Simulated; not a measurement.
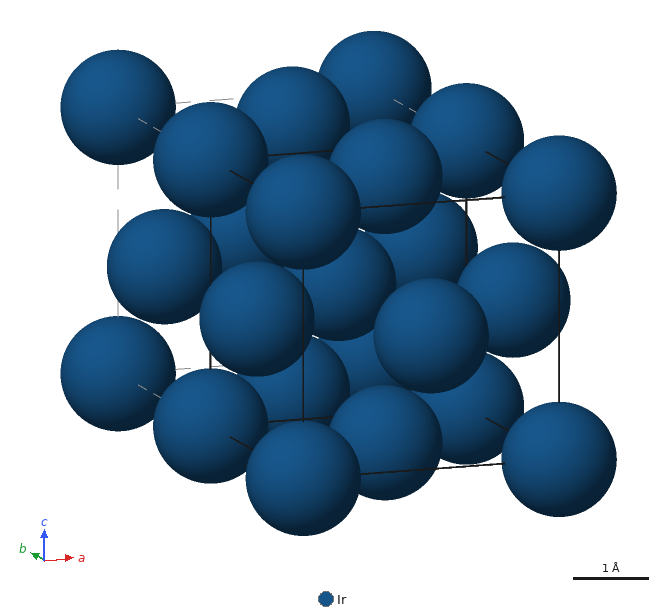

The crystal in a spheres-only representation, seen slightly off an axis. The conventional unit cell (solid box) is repeated to 1×2×1 cells. Cell: a = 3.647 Å, b = 3.647 Å, c = 3.647 Å, α = 90.00°, β = 90.00°, γ = 90.00°.

Summary of the structure:

- The element is iridium.
- It belongs to space group Fm-3m (No. 225) and has a face-centred cubic lattice.
- The prototype is face-centred cubic (Cu type).
- The cell holds four atoms.
- The coordination shell of Ir holds twelve Ir in a cuboctahedral arrangement at about 2.6 Å.

The structure comes from a structure as deposited in the Crystallography Open Database. The cell was then strained or its atoms displaced on purpose. The program was used for an electronic-structure calculation on it.

At this level of theory the run's own cell isn't at rest (compressed, at 82 GPa), so its distances can differ from those at equilibrium, the more so the softer the solid.

Timing: the PBEsol single point behind this took 3.6 s of wall time on one thread of Intel Xeon Platinum 8259CL (Skylake/Cascade Lake), with a peak memory of 0.35 GiB. The host was shared with other jobs. The program was a development build.
